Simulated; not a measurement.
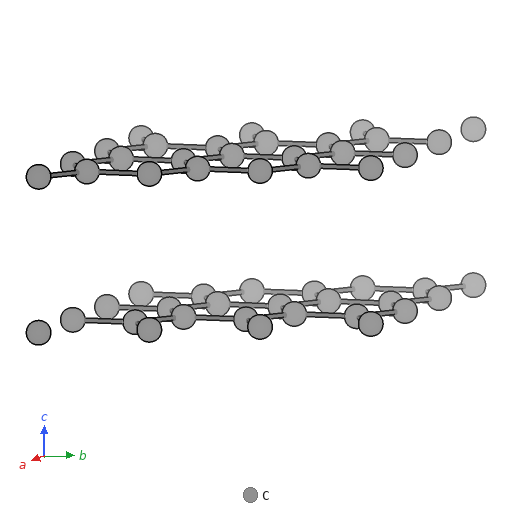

System: C, space group P-3m1 (No. 164). The picture shows the slab (repeated in the plane, vacuum cut away).

Structure:
```xyz
4
Lattice="2.4562 0.0000 0.0000 -1.2281 2.1272 0.0000 0.0000 0.0000 24.1340" Properties=species:S:1:pos:R:3 pbc="T T T"
C     1.2281    0.7091   13.7678
C     0.0000    1.4181   10.3661
C     0.0000    0.0000   10.3663
C     0.0000    0.0000   13.7677
```

How it was computed, with an electronic-structure code: all-electron LAPW DFT, no spin polarisation; energies at scaled volumes of the given cell, shape and fractions fixed, counted from the fit's minimum, third-order Birch-Murnaghan fit. Level: LDA.

- k mesh: 12×12×2
- occupations: Fermi–Dirac
- smearing width: 0.05 eV
- potentials: all electron LAPW, scalar relativistic
- program settings: basis error eV/atom 0.002

Predict the energy and pressure against volume. The volume takes the values 29.63, 30.26, 30.89, 31.52, 32.15, 32.78, 33.42 Å³/atom.

A third-order Birch–Murnaghan fit gives V0 = 31.08 Å³/atom, B0 = 80.7 GPa and B′ = 3.5. The energy is 18.33 meV/atom at volume 29.63 Å³/atom and 39.44 meV/atom at 33.42 Å³/atom; the lowest computed point is at volume 30.89 Å³/atom (0.30 meV/atom), in a single well. The pressure falls from 4.20 GPa at volume 29.63 Å³/atom to −5.13 GPa at 33.42 Å³/atom, and changes sign near 31.09 Å³/atom.

| volume (Å³/atom) | energy (meV/atom) | pressure (GPa) |
| --- | --- | --- |
| 29.63 | 18.33 | 4.20 |
| 30.26 | 5.68 | 2.26 |
| 30.89 | 0.30 | 0.50 |
| 31.52 | 1.54 | −1.11 |
| 32.15 | 8.82 | −2.57 |
| 32.78 | 21.62 | −3.91 |
| 33.42 | 39.44 | −5.13 |

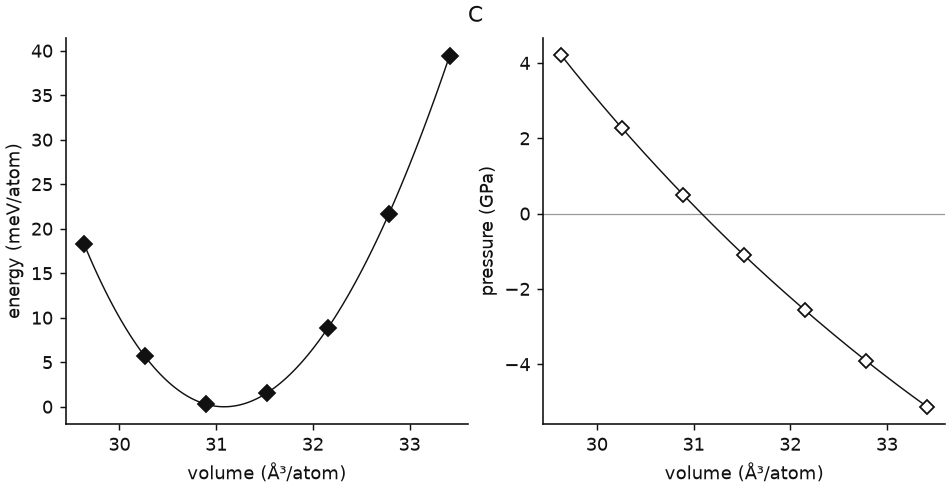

Caveats: the atomic fractions, and in a volume scan the shape, are frozen while scaling, which makes layered, chain and framework solids too stiff.

Time and hardware: the LDA equation of state behind this (4 atoms in its input) needed 2.3 min of wall time on 2 threads of Intel Xeon Platinum 8375C (Ice Lake). The host was shared, and the program was a development build.
